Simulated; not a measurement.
# Ta2C (P-3m1): notebook

Aim: see how the results for Ta2C move with the level of theory and the settings. Levels: RPBE+D3(BJ), revPBE. Tasks: band structure, optical spectrum.

Program: an electronic-structure code. These are calculated values, not measurements. Logs are shortened: lines on timing, memory, paths and dates and some standing lists are left out, and cuts for length are marked.

### 1 The undisturbed crystal

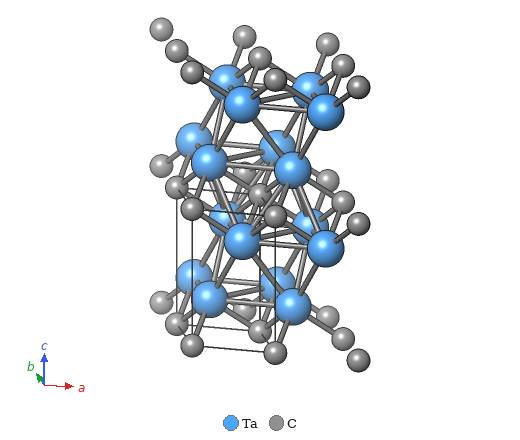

The structure, seen slightly off an axis (tantalum blue, carbon grey).

### 2 Band structure, RPBE+D3(BJ) (atoms moved at random, drawn with an rms of 0.15 Å)

Input file input.yaml:

```yaml
crystal:
  lattice:
    - [3.1059, 0.0, 0.0]
    - [-1.55295, 2.6897883016, 0.0]
    - [0.0, 0.0, 4.9464]
  atoms:
    - { symbol: Ta, position: [0.646929, 0.320883, 0.759235] }
    - { symbol: Ta, position: [0.269449, 0.647035, 0.249857] }
    - { symbol: C, position: [-0.010927, -0.021105, -0.01578] }
hamiltonian:
  xc: rpbe
  pseudopotentials: { kind: paw, core: small }
  dispersion: d3bj
kpoints:
  mp_grid: { grid: [8, 8, 4] }
  band_path:
    path:
      - [[0.0, 0.0, 0.0], [0.5, 0.0, 0.0], [0.3333333333, 0.3333333333, 0.0], [0.0, 0.0, 0.0], [0.0, 0.0, 0.5], [0.5, 0.0, 0.5], [0.3333333333, 0.3333333333, 0.5], [0.0, 0.0, 0.5]]
      - [[0.5, 0.0, 0.5], [0.5, 0.0, 0.0]]
      - [[0.3333333333, 0.3333333333, 0.0], [0.3333333333, 0.3333333333, 0.5]]
    npoints: 14
scf:
  occupations: { method: methfessel_paxton, width: 0.1 }
  n_extra_bands: 7
output:
  forces: true
  stress: true
  eigenvalues: true
  fatbands: true
  write_density: true
  write_potential: true
  elf: true
  volumetric_format: npy
```

Potentials or basis: built-in PAW.

Started as:

```bash
$ dft run input.yaml --threads 2 --pin off --max-ram 5120MiB --backend cpu --events-out ev --progress --plain --runs-dir out
```

Standard output:

```text
Warning: of Ta the run reads no dataset of the core that `hamiltonian.pseudopotentials.core` asks for: this build lists none beside the file that it uses, or the input names that file
Warning: RAYON_NUM_THREADS=2 ignored (pool sized by the plan → 2); use --threads N
scf.n_extra_bands = 7 over 15 filled bands (N_el = 30.0): the run solves 22 bands
Engine: dft, aarch64-unknown-linux-gnu
Pseudopotentials: kind: paw
Pseudopotential: Ta, paw, valence charge 13, recommended cutoff 420 eV (normal), Ta.paw
Pseudopotential: C, paw, valence charge 4, recommended cutoff 420 eV (normal), C.paw
Functional definition: RPBE
  parameter kappa = 0.804
  parameter beta = 0.06672455060314922
  exchange = rpbe_x(kappa = kappa, mu = beta*pi^2/3)
  correlation = pbe_c(beta = beta)
Crystal: 3 atoms, lattice volume = 41.323 Å³
Basis set: ecut = 420 eV, 809 PW (Γ), exchange–correlation on 48×48×72 points (8 copies of the dense FFT grid, shifted against one another)
Bands: 22, of which v1, the nominal top of the filled ones, is band 15 counted from 1 (14 counted from 0)
Symmetry: 1 space group operations
Space group: P1 (ITA 1), of the structure as read, at distance tolerance 3.5e-5 Å
k-points: 132 of 256 (time reversal used)
Non-local potential: Ta, projectors of the file, l = 0: 3, l = 1: 2, l = 2: 2, l = 3: 1
Non-local potential: C, projectors of the file, l = 0: 2, l = 1: 2, l = 2: 1
PAW form: soft (Blöchl's): semilocal exchange-correlation on the pseudo side does not see the compensation charge
PAW frozen core: Ta, regenerated for the run's functional, and the local potential with it (the file was generated under x = pbe(κ = 0.804, μ = 0.2195149727645171), c = pbe(β = 0.06672455060314922))
PAW frozen core: C, regenerated for the run's functional, and the local potential with it (the file was generated under x = pbe(κ = 0.804, μ = 0.2195149727645171), c = pbe(β = 0.06672455060314922))
PAW one-centre angular grid: Ta, 590 points (default); XC on 64 Gauss nodes
PAW one-centre angular grid: C, 110 points (default); XC on 64 Gauss nodes
Initial density: superposition of atomic densities (neutral atoms: chi_scale 0, normalization atom), corrected by the library's trained network
Initial wavefunctions: pseudopotential atomic-orbital guess
Functional: x = rpbe, c = pbe(β = 0.06672455060314922)
SCF iter   1: F=—  HF=-20153.488484 eV  |F-HF|=—  |Δ(HF+E_count)|=         —  Δρ=8.20e-3  dr2=2.80e-2  ethr=1.77e-3  ⟨swp⟩=5.3  Hψ=13481  notcnv=0  defer=10
preconditioner: auto → Kerker (q_TF=auto, 2.586 Å⁻¹)  [metal: Δε(μ)=0.043 eV  Ē_g=8.655 eV  σ=0.100 eV  W_gap=0.35  n_scr=10 (ndim 8)  ℏωp=21.6 eV  f_vac=0.000  D(μ)=0.91/eV (n_scr^D=2)]
SCF iter   2: F=—  HF=-20153.483818 eV  |F-HF|=—  |Δ(HF+E_count)|=   4.67e-3  S|Δr|=    0.00e0  Δρ=4.44e-3  dr2=6.52e-3  ethr=9.33e-5  ⟨swp⟩=1.0  Hψ=3960  notcnv=0  defer=10
SCF iter   3: F=—  HF=-20153.482929 eV  |F-HF|=—  |Δ(HF+E_count)|=   8.89e-4  S|Δr|=    0.00e0  Δρ=1.16e-3  dr2=5.40e-4  ethr=2.17e-5  ⟨swp⟩=2.2  Hψ=3134  notcnv=0  defer=10
SCF iter   4: F=—  HF=-20153.482826 eV  |F-HF|=—  |Δ(HF+E_count)|=   1.03e-4  S|Δr|=    0.00e0  Δρ=1.89e-4  dr2=1.45e-5  ethr=1.80e-6  ⟨swp⟩=2.3  Hψ=3234  notcnv=0  defer=10
SCF iter   5: F=—  HF=-20153.482823 eV  |F-HF|=—  |Δ(HF+E_count)|=   2.89e-6  S|Δr|=    0.00e0  Δρ=6.03e-5  dr2=2.77e-6  ethr=4.83e-8  ⟨swp⟩=2.0  Hψ=3609  notcnv=0  defer=10
SCF iter   6: F=-20153.482823 eV  HF=-20153.482823 eV  |F-HF|=2.73e-8  |Δ(HF+E_count)|=   4.45e-7  S|Δr|=    0.00e0  Δρ=1.48e-5  dr2=9.82e-8  ethr=3.33e-10  ⟨swp⟩=11.7  Hψ=19513  notcnv=0
SCF 1 converged in 6 iterations: F = -20153.482823 eV  dr2 = 9.82e-8
NSCF: frozen V_eff on 129 k-points
SCF converged after 6 iterations
Stability not checked: this state was not tested for a lower state beside it, because cold or Methfessel-Paxton smearing, or corrected tetrahedra, fill the levels in a way that the test cannot read (fill_not_monotonic; see scf.lower_state_search)
Free energy (F): -20153.482823 eV
Harris-Foulkes:  -20153.482823 eV  (|F-HF|=2.73e-8)
Internal energy: -20153.482528 eV  (E = F + TS)
E sigma→0 (E₀):  -20153.482749 eV
Entropy (-TS):   -0.000295 eV (-0.098 meV/atom)
Fermi energy:    18.625795 eV
Step filling:    the computed levels leave a gap of 0.0318 eV = 0.3 smearing widths at the electron count; against every level under it full and every level over it empty, smearing changes F+E_penalty+E_count by -0.097 meV and its σ→0 estimate by -0.023 meV
--- Per-component energies (eV) ---
  E_band       = -189.852450
  E_kinetic    = 824.294822
  E_local      = -1219.329262  (includes V_loc(G=0)·N_el)
  E_nonlocal   = 53.191316
  E_hartree    = 426.738753
  E_xc         = -487.863644
  E_vxc        = -470.335986  (∫ρ·V_xc dr)
  E_paw        = -16918.373904  (= ΣΔE_a)
  E_vpaw       = -231.146921  (= ΣTr[D̂ρ^β])
  E_aug_tail   = 0.000291  (compensation charges beyond the density's cutoff)
  E_ewald      = -2821.916190
  E_disp       = -10.154243  (pairwise vdW)
  E_core_change = -0.070468  (= ΣΔE_core)
  E_smearing   = -0.000295  (= −TS)
  E_closure    = 0.000000  (closes the sum)
  Σ components = -20153.482823   (vs F -20153.482823, Δ=0.00e0)
--- Forces (eV/Å), atoms counted from 1 ---
  atom   1  Ta     0.31444126    -0.34234839    -2.40651143
  atom   2  Ta     1.63942805    -0.13919303     0.69651288
  atom   3  C     -1.95385649     0.48153434     1.71000230
  max |Σ_I F_I| component: 1.28e-5 eV/Å
--- Stress (GPa, compression-positive) ---
      -29.175273       0.640033       3.567673
        0.640033     -29.439438      -0.279998
        3.567672      -0.279998     -26.791646
  P = ⅓ Tr σ = -28.4688 GPa (-284.688 kbar)
--- Band table (eV; the first three rows and the last of 132) ---
  k-point 0: bands = ["-49.2596", "-49.1570", "-16.2507", "-15.5783", "-15.5409", "-15.4657", "-15.4310", "-15.3498", "5.4727", "11.6402", "14.5793", "14.6617", "15.5797", "18.4272", "18.9553", "19.1769", "19.4476", "20.0438", "20.9044", "21.6194", "22.0581", "25.6462"]
  k-point 1: bands = ["-49.2536", "-49.1631", "-16.1356", "-15.5617", "-15.5328", "-15.4830", "-15.4704", "-15.4478", "5.6816", "11.2950", "14.4554", "14.5999", "15.9467", "17.9370", "18.5740", "18.7316", "20.0680", "20.6324", "21.5629", "22.0842", "22.6992", "24.3064"]
  k-point 2: bands = ["-49.2467", "-49.1701", "-15.9255", "-15.7115", "-15.5178", "-15.5153", "-15.4916", "-15.4845", "5.9131", "10.9344", "14.3446", "14.5468", "16.6699", "17.1421", "18.2856", "18.3928", "21.0232", "21.5156", "22.0720", "22.1441", "23.1606", "23.6125"]
  k-point 131: bands = ["-49.2101", "-49.1335", "-16.2212", "-16.1714", "-15.6911", "-15.6408", "-15.6161", "-15.5431", "7.0289", "11.8122", "14.0367", "14.7986", "15.9218", "17.3353", "17.7431", "20.2303", "20.5627", "22.7416", "23.1561", "23.4866", "23.5194", "26.0233"]
```

Wall time 8.6 s (2 threads of Arm Neoverse V2, shared host); peak memory 0.41 GiB.

Results:

| Quantity | Value |
| --- | --- |
| Free energy | -20153.4828 eV |
| Pressure | -28.5 GPa |
| Largest force | 2.641 eV/Å |
| Band gap on the k mesh | none (metal or under the smearing width) |

Forces in eV/Å, atoms in the order of the input:
```
Ta   0.314 -0.342 -2.407
Ta   1.639 -0.139  0.697
C   -1.954  0.482  1.710
```

Stress tensor (GPa, compression positive):
```
-29.18   0.64   3.57
  0.64 -29.44  -0.28
  3.57  -0.28 -26.79
```

Levels at the corners of the path, in eV from the Fermi level:
```tsv
point	band 13	band 14	band 15	band 16	band 17	band 18
Γ	-3.05	-0.20	0.33	0.55	0.82	1.42
M	-3.51	-1.78	-0.60	3.36	3.74	4.57
K	-2.42	-1.87	-1.72	2.24	2.76	3.66
Γ	-3.05	-0.20	0.33	0.55	0.82	1.42
A	-1.96	-1.48	-0.34	-0.23	2.40	2.89
L	-2.54	-1.19	-1.03	1.69	2.33	4.14
H	-1.41	-1.22	-1.03	1.01	1.88	2.44
A	-1.96	-1.48	-0.34	-0.23	2.40	2.89
L	-2.54	-1.19	-1.03	1.69	2.33	4.14
M	-3.51	-1.78	-0.60	3.36	3.74	4.57
K	-2.42	-1.87	-1.72	2.24	2.76	3.66
H	-1.41	-1.22	-1.03	1.01	1.88	2.44
```

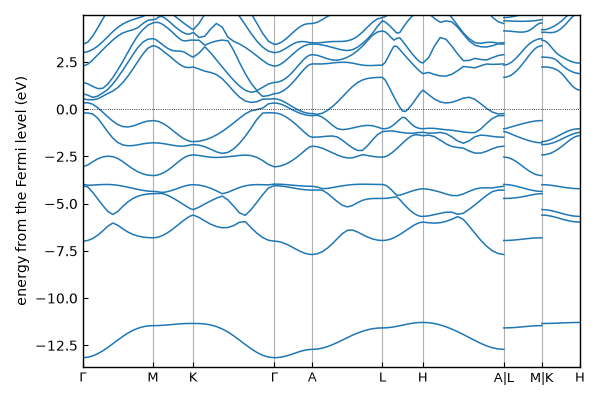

Bands along the path. Deeper bands lie below the picture.

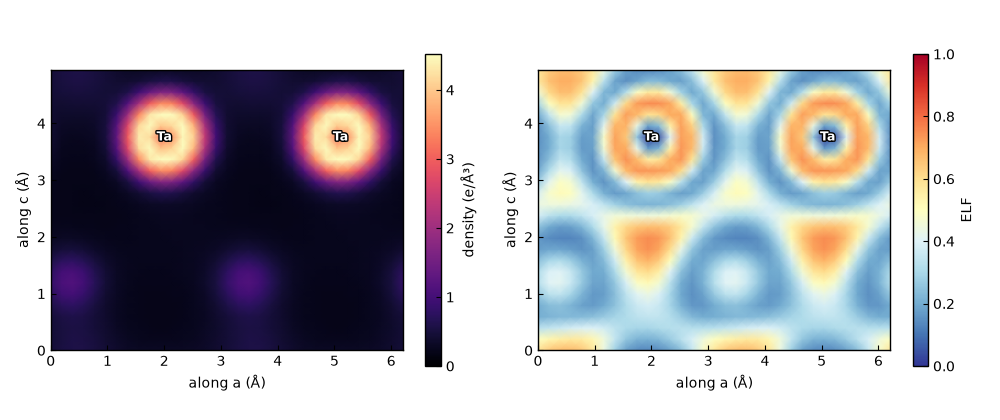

Density (left) and ELF (right) in the ac plane at y = 0.321 (fractional), which holds Ta. Only atoms in the plane are labelled. Both are smooth PAW fields of the valence electrons: close to the nuclei they are not physical.

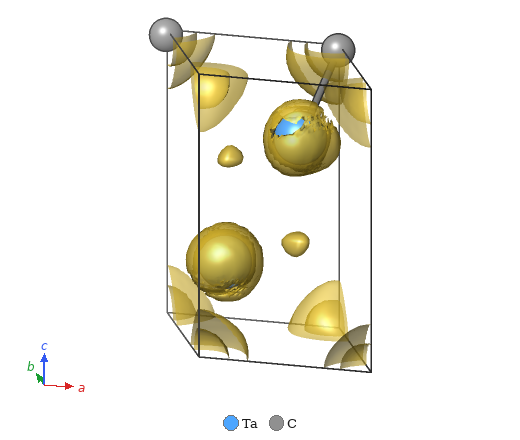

Surface of ELF = 0.72, just under the lower of the main maxima, in one cell; it is cut at the cell's faces.

ELF peaks at 0.79 in the shell around C, 0.7 Å from C; 0.78 beside C, off the lines to its neighbours, 0.7 Å from C; 0.75 between the atoms, 1.8 Å from Ta.

Caveat: spin-orbit coupling is left out, which moves the levels of the heavy elements.

(Continued in part 2 of 2.)
